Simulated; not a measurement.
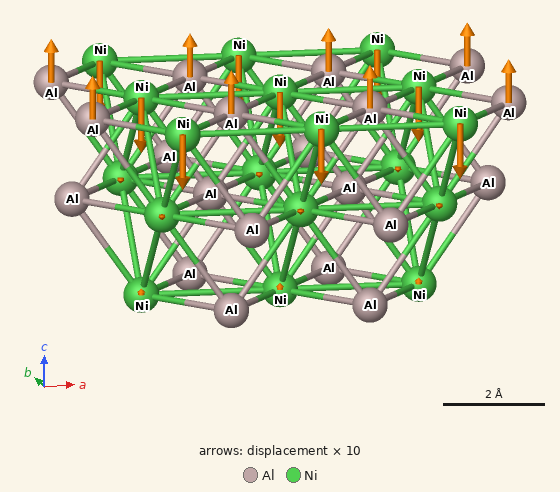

A relaxation of a slab of composition AlNi (cut from the Pm-3m phase). The starting structure is drawn; orange arrows show the displacements, 10 times their true length.

The picture is a ball-and-stick view of the atoms within 5.0 Å of the atom that moves most (axes of the 3 × 2 repeat of the cell, outlined in the plane, without the vacuum), seen slightly off an axis.

Case: (1 1 0) slab, atoms relaxed. The slab is the (1 1 0) face of AlNi.

All numbers below come from an electronic-structure code, DFT LDA, scalar-relativistic, plane waves, PAW.

Input file:
```yaml
crystal:
  lattice:
    - [2.8327472907, 0.0, 0.0]
    - [0.0, 4.0061096373, 0.0]
    - [0.0, 0.0, 25.0152740932]
  atoms:
    - { symbol: Al, position: [0.5, 0.0, 0.2998168228] }
    - { symbol: Ni, position: [0.0, 0.5, 0.2998168228] }
    - { symbol: Al, position: [0.5, 0.5, 0.3798900937] }
    - { symbol: Ni, position: [0.0, 0.0, 0.3798900937] }
    - { symbol: Al, position: [0.5, 0.0, 0.4599633646] }
    - { symbol: Ni, position: [0.0, 0.5, 0.4599633646] }
    - { symbol: Al, position: [0.5, 0.5, 0.5400366354] }
    - { symbol: Ni, position: [0.0, 0.0, 0.5400366354] }
    - { symbol: Al, position: [0.5, 0.0, 0.6201099063] }
    - { symbol: Ni, position: [0.0, 0.5, 0.6201099063] }
    - { symbol: Al, position: [0.5, 0.5, 0.7001831772] }
    - { symbol: Ni, position: [0.0, 0.0, 0.7001831772] }
basis:
  ecutwfc: 420
kpoints:
  mp_grid: { grid: [12, 9, 1] }
hamiltonian:
  xc: lda
scf:
  occupations: { method: gaussian, width: 0.1 }
output:
  forces: true
  eigenvalues: true
  write_density: true
  write_potential: true
  elf: true
  volumetric_format: npy
relax:
  adjacent_minimum: "off"
  f_tol: 0.02
  max_steps: 60
efield:
  axis: 3
  dipole_correction: true
  ramp_width: 0.04
```

Run as
```bash
dft run input.yaml --threads 4 --pin off --max-ram 8192MiB --backend cpu --events-out ev --progress --plain --runs-dir out
```

What did the optimiser do to the structure, and how much energy did it gain?

The largest moves relative to the structure's centre, 0.11 Å, are those of Ni2 and Ni12. Ni12 goes along the normal (−c). Largest moves by element: Ni 0.11 Å, Al 0.09 Å. The lattice vectors keep their values. Near-neighbour distances that change, for instance: Al9–Ni12 2.453 → 2.359 Å, Ni10–Al11 2.453 → 2.535 Å, Ni10–Ni12 2.833 → 2.762 Å, Ni8–Ni10 2.833 → 2.816 Å. Among the angles between lasting bonds that change: Ni12–Al11–Ni12 180.0° → 170.6°, Ni10–Al11–Ni12 109.5° → 104.7°, Ni10–Al11–Ni12 70.5° → 67.1°. After 4 geometry steps the energy has fallen by 0.150 eV per cell of the calculation. Largest force component: 0.78 eV/Å at the start, 0.0031 eV/Å at the end. The run took 6.3 min on 4 threads of AMD EPYC (Zen 3) (shared host), peak memory 1.1 GiB.
